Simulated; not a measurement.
Consider GaCu3.

Space group Pm-3m. The cell comes from a database of computed structures, not from a measurement.

```
CELL_PARAMETERS angstrom
3.64539 0.00000 0.00000
0.00000 3.64539 0.00000
0.00000 0.00000 3.64539
ATOMIC_POSITIONS crystal
Ga 0.00000 0.00000 0.00000
Cu 0.50000 0.00000 0.50000
Cu 0.50000 0.50000 0.00000
Cu 0.00000 0.50000 0.50000
```

Method: DFT PBEsol, scalar-relativistic, plane waves, PAW.

Q: What makes up the frontier states of this crystal?

A: The calculation finds no gap at the Fermi level. The states at the Fermi level: Ga 4p (45 %), Cu 3d (30 %) and Cu 4s (20 %) by Löwdin projection on a minimal orbital set; in space Cu about 80 % and Ga about 20 %. The two measures disagree here: the projection uses a minimal set of atomic orbitals, while the spatial cells share out diffuse density by volume.

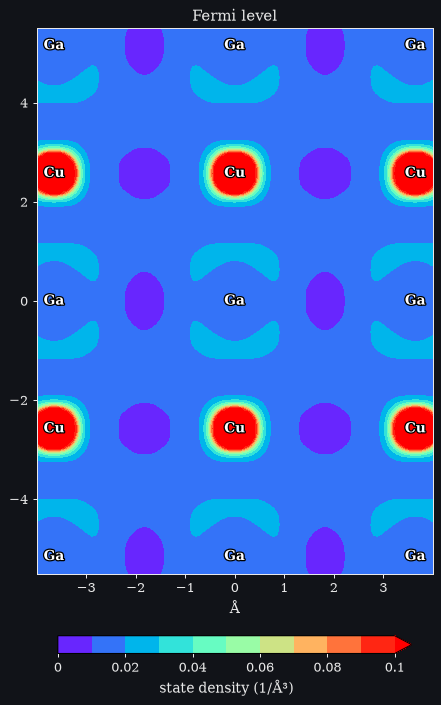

Computed densities of these states (window −0.25 to +0.25 eV about the Fermi level) on the (110) plane of the conventional cell.

Core electrons are frozen (PAW), so the fields are smoothed inside the atomic spheres.

Time and hardware: of two timed runs behind this (inputs of 4 atoms), the shorter took 14 s of wall time and the longer 52 s, on one thread of Arm Neoverse N1. Launch command: `dft run input.yaml --threads 1 --pin off --max-ram 2560MiB --backend cpu --events-out ev --progress --plain --runs-dir out`. The hosts were shared with other jobs. The program was a development build.
